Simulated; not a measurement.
**TaN: single-point calculation (part 2 of 2)**

TaN (slab, 24 atoms in the cell); DFT PBE+D3(BJ), scalar-relativistic, plane waves, PAW, no spin polarisation; cutoff 420 eV, 3×3×1 k-mesh, Gaussian smearing of 0.1 eV. The structure derives from an entry of the Crystallography Open Database. It belongs to a series of runs on one base structure; here: the slab at its places in the relaxed adsorbed structure.

Output, continued:
```
  k-point 2: bands = ["-66.4648", "-66.4278", "-66.4117", "-66.3624", "-66.1162", "-66.0978", "-66.0350", "-65.9876", "-65.8212", "-65.7783", "-65.6946", "-65.5408", "-33.2383", "-33.1859", "-33.1706", "-33.1584", "-33.1278", "-33.1086", "-33.0722", "-33.0138", "-32.9409", "-32.9281", "-32.8876", "-32.8737", "-32.8603", "-32.8249", "-32.8101", "-32.8026", "-32.7611", "-32.7539", "-32.7164", "-32.7049", "-32.5693", "-32.5515", "-32.5138", "-32.4428", "-32.4195", "-32.3922", "-32.3683", "-32.3575", "-32.2960", "-32.2624", "-32.2432", "-32.2239", "-32.1248", "-32.1026", "-32.0708", "-31.9584", "-14.5965", "-13.8385", "-13.7127", "-13.4922", "-13.2631", "-13.1429", "-12.9258", "-12.7230", "-12.5812", "-12.2000", "-12.0829", "-11.4387", "-5.9800", "-5.4714", "-5.3246", "-5.1092", "-4.5931", "-4.4819", "-4.3262", "-4.2271", "-4.1968", "-3.8888", "-3.6928", "-3.5286", "-3.4746", "-3.3532", "-3.3057", "-3.2554", "-3.0715", "-2.9509", "-2.8487", "-2.7585", "-2.7336", "-2.5464", "-2.4493", "-2.3949", "-2.3397", "-2.2458", "-2.1377", "-2.0690", "-1.8793", "-1.8187", "-1.6756", "-1.6336", "-1.5410", "-1.2763", "-0.9601", "-0.8531", "0.0750", "0.0941", "0.7146", "1.1356", "1.6864", "1.7445", "1.9608", "2.2019", "2.3704", "2.3972", "2.5839", "2.6951", "2.9303", "3.1380", "3.1949", "3.2752", "3.5237", "3.7133", "4.1410", "4.2421", "4.3999", "4.4514", "4.5620", "4.6499", "4.7267", "4.8354", "4.8763", "4.9685", "5.0910", "5.5323", "5.6333", "5.6816", "5.7289", "5.8379", "5.9085", "6.0182"]
  k-point 4: bands = ["-66.4634", "-66.4271", "-66.4127", "-66.3635", "-66.1152", "-66.0973", "-66.0359", "-65.9883", "-65.8198", "-65.7796", "-65.6942", "-65.5412", "-33.1555", "-33.1424", "-33.1342", "-33.1173", "-33.0895", "-33.0866", "-33.0558", "-33.0332", "-32.9335", "-32.8925", "-32.8698", "-32.8642", "-32.8585", "-32.8444", "-32.8322", "-32.8252", "-32.8120", "-32.7510", "-32.7385", "-32.7107", "-32.5676", "-32.5308", "-32.5178", "-32.4874", "-32.4419", "-32.4279", "-32.3946", "-32.3468", "-32.3423", "-32.2937", "-32.2465", "-32.2117", "-32.1576", "-32.1177", "-32.0916", "-31.9530", "-14.3171", "-13.8351", "-13.7572", "-13.4868", "-13.2540", "-13.0166", "-12.8377", "-12.7703", "-12.6877", "-12.3201", "-12.0979", "-11.5024", "-5.4726", "-5.3453", "-5.2072", "-5.0284", "-4.9484", "-4.5728", "-4.3651", "-4.2525", "-4.1473", "-4.0278", "-3.6770", "-3.6120", "-3.5410", "-3.3943", "-3.2600", "-3.2229", "-3.0167", "-2.9668", "-2.8717", "-2.8095", "-2.6995", "-2.6412", "-2.5838", "-2.4971", "-2.3602", "-2.1937", "-2.1522", "-2.0937", "-1.9751", "-1.9430", "-1.7232", "-1.5765", "-1.5042", "-1.2053", "-1.1093", "-1.0506", "-0.0693", "0.7995", "0.9573", "1.2042", "1.4648", "1.7171", "2.1891", "2.4261", "2.5494", "2.7885", "3.0022", "3.1093", "3.1964", "3.3278", "3.5168", "3.6110", "3.7327", "3.8585", "3.9230", "4.0386", "4.1454", "4.2302", "4.3884", "4.4160", "4.5746", "4.6965", "4.8155", "4.8534", "4.9020", "5.1088", "5.2413", "5.2717", "5.3946", "5.4787", "5.5595", "5.7184"]
```

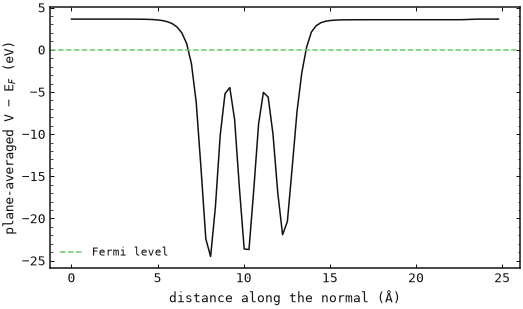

Plane average of the electrostatic potential energy of an electron across the cell, from the Fermi level. The vacuum level lies 3.56 eV above the Fermi level on the upper side and 3.64 eV on the lower.

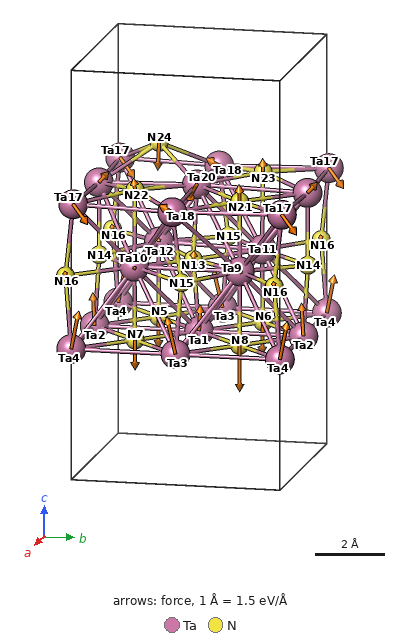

Forces on the atoms as orange arrows (ball-and-stick view of the cell of the calculation, with the vacuum cut short, seen slightly off an axis; atoms are numbered from 1 in the order of the input); the smallest are left out. The largest act on N8 (2.07 eV/Å); Ta4 (1.81 eV/Å); Ta3 (1.74 eV/Å); N6 (1.50 eV/Å), among others. The geometry is not a stationary point of this energy.

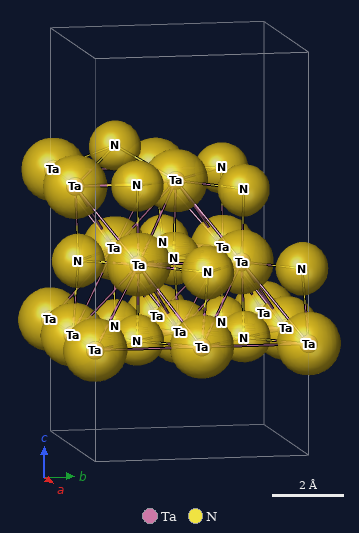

Isosurface of the valence charge density (pseudo) at 1 e/Å³ (yellow), seen slightly off an axis. Sticks mark near contacts. At this value the density breaks into separate islands; it holds about 60 % of the electrons treated as valence (semicore included). It is pinched off along the Ta–N (2.12 Å), Ta–Ta (2.79 Å), Ta–N (2.16 Å) and Ta–N (2.20 Å) contacts. On the grid the lowest density along these lines, outside the cores, is 0.66 e/Å³ (Ta–N, 2.12 Å), 0.4 e/Å³ (Ta–Ta, 2.79 Å), 0.6 e/Å³ (Ta–N, 2.16 Å) and 0.53 e/Å³ (Ta–N, 2.20 Å). The plotted fields are those of the smooth pseudo-waves, so they aren't physical inside the PAW spheres.

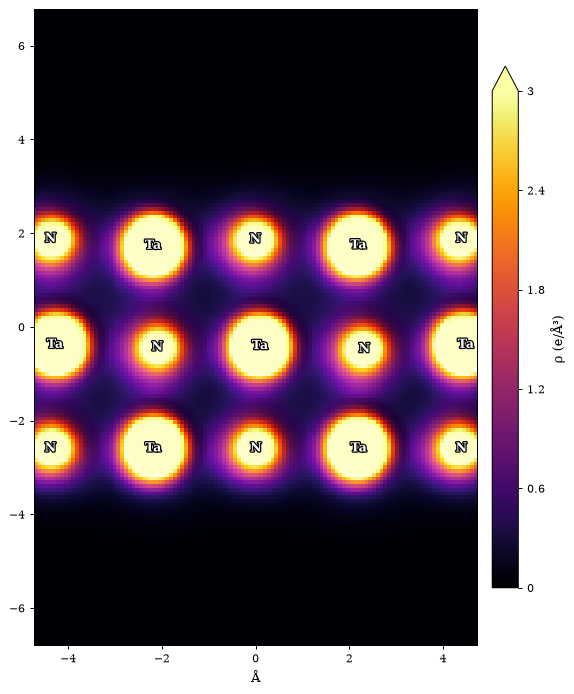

Valence charge density (pseudo) on the (110) plane of the calculation cell, a cut from vacuum to vacuum. The section cuts through Ta and N sites. Ta–N (2.13 Å): the density is about 0.68 e/Å³ at the midpoint. Ta–N (2.16 Å): the density is about 0.62 e/Å³ at the midpoint. Ta–N (2.20 Å): ρ at the midpoint is about 0.54 e/Å³. Ta–N (2.22 Å): the density is about 0.54 e/Å³ at the midpoint. Ta–N (2.28 Å): ρ at the midpoint is about 0.48 e/Å³. The density dies away to nearly zero in the vacuum.

The run was set up as follows.

Input file:
```yaml
crystal:
  lattice:
    - [6.2014901219, 0.0, 0.0]
    - [0.0, 6.2014901219, 0.0]
    - [0.0, 0.0, 25.0640157186]
  atoms:
    - { symbol: Ta, position: [0.5, 0.5, 0.3191826916] }
    - { symbol: Ta, position: [0.5, 0.0, 0.3191826916] }
    - { symbol: Ta, position: [0.0, 0.5, 0.3191826916] }
    - { symbol: Ta, position: [0.0, 0.0, 0.3191826916] }
    - { symbol: "N", position: [0.25, 0.25, 0.3191826916] }
    - { symbol: "N", position: [0.25, 0.75, 0.3191826916] }
    - { symbol: "N", position: [0.75, 0.25, 0.3191826916] }
    - { symbol: "N", position: [0.75, 0.75, 0.3191826916] }
    - { symbol: Ta, position: [0.7203927982, 0.7449606565, 0.4050805186] }
    - { symbol: Ta, position: [0.7726506341, 0.2510140116, 0.4074293687] }
    - { symbol: Ta, position: [0.2703765951, 0.7505295076, 0.4063592314] }
    - { symbol: Ta, position: [0.2373589755, 0.2486084905, 0.4075641166] }
    - { symbol: "N", position: [0.5003967325, 0.4727331551, 0.4037944817] }
    - { symbol: "N", position: [0.510063525, 0.0242515727, 0.4042822093] }
    - { symbol: "N", position: [-0.0006136374, 0.527650633, 0.4044504021] }
    - { symbol: "N", position: [-0.0092349718, -0.0292988377, 0.4052078352] }
    - { symbol: Ta, position: [0.0107507789, 0.0118861801, 0.4917363236] }
    - { symbol: Ta, position: [0.0113076999, 0.4864210389, 0.4883117592] }
    - { symbol: Ta, position: [0.4812764416, 0.0157583297, 0.4884994004] }
    - { symbol: Ta, position: [0.4848636757, 0.4861131876, 0.4920725062] }
    - { symbol: "N", position: [0.7457048714, 0.7497193942, 0.4895391297] }
    - { symbol: "N", position: [0.750086105, 0.249620888, 0.4976522805] }
    - { symbol: "N", position: [0.2472806576, 0.750165127, 0.4970960156] }
    - { symbol: "N", position: [0.2451958448, 0.2513367686, 0.5257613605] }
basis:
  ecutwfc: 420
kpoints:
  mp_grid: { grid: [3, 3, 1] }
hamiltonian:
  xc: pbe
  dispersion: d3bj
scf:
  occupations: { method: gaussian, width: 0.1 }
output:
  forces: true
  eigenvalues: true
  write_density: true
  volumetric_format: npy
efield:
  axis: 3
  dipole_correction: true
  ramp_width: 0.04
```

Launched with:
```bash
dft run input.yaml --threads 8 --pin off --max-ram 20480MiB --backend cpu --events-out ev --progress --plain --runs-dir out
```

Summary:

```csv
quantity,value
outcome,converged
electrons treated,216
free energy,−123816.0361 eV
"work function, top face",3.56 eV
"work function, bottom face",3.64 eV
Fermi energy,3.056 eV
gap on the k-point mesh,none (metallic)
work function (upper face),3.56 eV
largest force (length of the vector),2.071 eV/Å
hardware,"8 threads of Arm Neoverse V2, 24 GiB of memory available, shared host"
wall time,12 s (CPU time 97 s)
peak memory,2.8 GiB
```

Remarks:

Spin–orbit coupling is left out, which matters for Ta.
